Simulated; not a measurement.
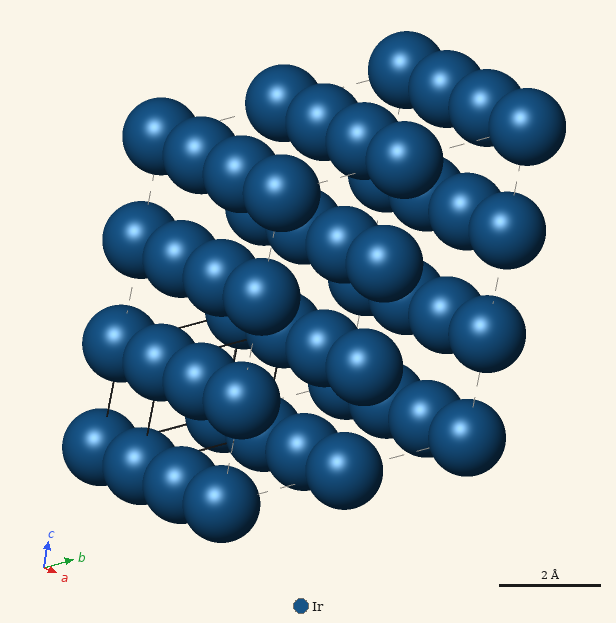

Spheres-only drawing of the structure, looking slightly off an axis. The simulation cell (solid box) is repeated to 3×2×3 cells.

Input deck:
```yaml
crystal:
  lattice:
    - [0.0, 1.8545961866, 1.8545961866]
    - [1.8545961866, 0.0, 1.8545961866]
    - [1.8545961866, 1.8545961866, 0.0]
  atoms:
    - { symbol: Ir, position: [0.0, 0.0, 0.0] }
basis:
  ecutwfc: 420
kpoints:
  mp_grid: { grid: [18, 18, 18] }
hamiltonian:
  xc: pbe
scf:
  occupations: { method: gaussian, width: 0.1 }
output:
  forces: true
  stress: true
  eigenvalues: true
```
Run as:
```sh
dft run input.yaml --threads 1 --pin off --max-ram 2560MiB --backend cpu --events-out ev --progress --plain --runs-dir out
```

Results below were computed with DFT PBE, scalar-relativistic, plane waves, PAW; the settings were 420 eV cutoff, k-point mesh 18×18×18, Gaussian smearing of 0.1 eV, no spin polarisation.

### Metal or not?

No gap: in this calculation bands cross the Fermi level.

### Under what pressure is the structure?

The computed pressure is 61.4 GPa (compressed: it would expand).

It goes back to a structure based on an entry of the Crystallography Open Database. The cell was then strained or its atoms displaced on purpose. It went into a calculation with the program.

At this level of theory the run's own cell isn't at rest (compressed, at 61 GPa), so its distances can differ from those at equilibrium, the more so the softer the solid.

A run of the PBE single point behind this took 2 s (wall time) on one thread of Arm Neoverse V1. The host was shared, and the program was a development build.
